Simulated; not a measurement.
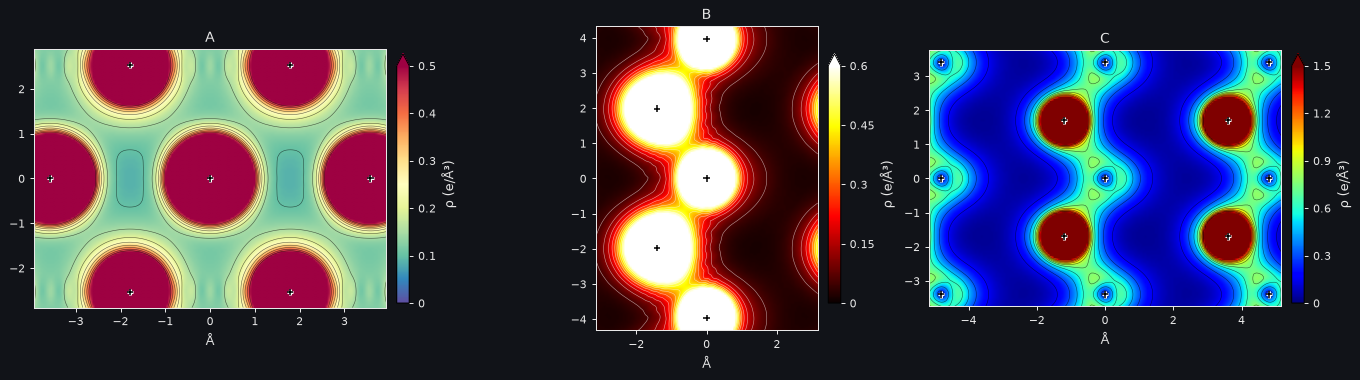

The valence electron density of 3 systems, each on a plane through atoms (crosses mark nuclei in the plane).

Level of theory: DFT PBE, scalar-relativistic, plane waves, PAW.

System 1: ZnSe, the (110) plane of the conventional cell. Space group F-43m; computed pressure about 4 GPa in this cell.

```yaml
crystal:
  lattice:
    - [5.61677, 0.00000, 0.00000]
    - [0.00000, 0.00000, -5.61677]
    - [0.00000, 5.61677, 0.00000]
  atoms:
    - { symbol: Zn, position: [0.50000, 0.50000, 0.00000] }
    - { symbol: Zn, position: [0.00000, 0.50000, 0.50000] }
    - { symbol: Zn, position: [0.00000, 0.00000, 0.00000] }
    - { symbol: Zn, position: [0.50000, 0.00000, 0.50000] }
    - { symbol: Se, position: [0.75000, 0.75000, 0.25000] }
    - { symbol: Se, position: [0.25000, 0.75000, 0.75000] }
    - { symbol: Se, position: [0.25000, 0.25000, 0.25000] }
    - { symbol: Se, position: [0.75000, 0.25000, 0.75000] }
```

System 2: BAs, the (011) plane of the conventional cell. Space group F-43m.

```xyz
8
Lattice="4.8093 0.0000 0.0000 0.0000 0.0000 -4.8093 0.0000 4.8093 0.0000" Properties=species:S:1:pos:R:3 pbc="T T T"
B     2.4046    0.0000   -2.4046
B     0.0000    2.4046   -2.4046
B     0.0000    0.0000    0.0000
B     2.4046    2.4046    0.0000
As    3.6070    1.2023   -3.6070
As    1.2023    3.6070   -3.6070
As    1.2023    1.2023   -1.2023
As    3.6070    3.6070   -1.2023
```

System 3: YZn, the (101) plane of the conventional cell. Space group Pm-3m; started from the tenorite_15 prototype, which need not be the ambient phase; computed without spin polarisation.

```
CELL_PARAMETERS angstrom
3.58023 0.00000 0.00000
0.00000 3.58023 0.00000
0.00000 0.00000 3.58023
ATOMIC_POSITIONS crystal
Y 0.50000 0.50000 0.50000
Zn 0.00000 0.00000 0.00000
```

Question: Match each panel to its system.

Answer: Panel A is system 3, YZn: the plane holds Y and Zn. Y–Zn (3.10 Å): ρ is about 0.14 e/Å³ halfway. Panel B is system 1, ZnSe: the plane holds Zn and Se. Zn–Se (2.43 Å): ρ is about 0.48 e/Å³ halfway. Panel C is system 2, BAs: the plane holds B and As. B–As (2.08 Å): ρ at the midpoint is about 0.77 e/Å³.

Run times: 3 timed runs behind this (PBE cell relaxation; inputs of 2 atoms) took 14 to 18 s of wall time each, on one thread of AMD EPYC (Zen 3) or Arm Neoverse V1. Launch command of the longest: `dft run input.yaml --threads 1 --pin off --max-ram 3072MiB --backend cpu --events-out ev --progress --plain --runs-dir out`. The hosts were shared, so the times are rough. The program was a development build.
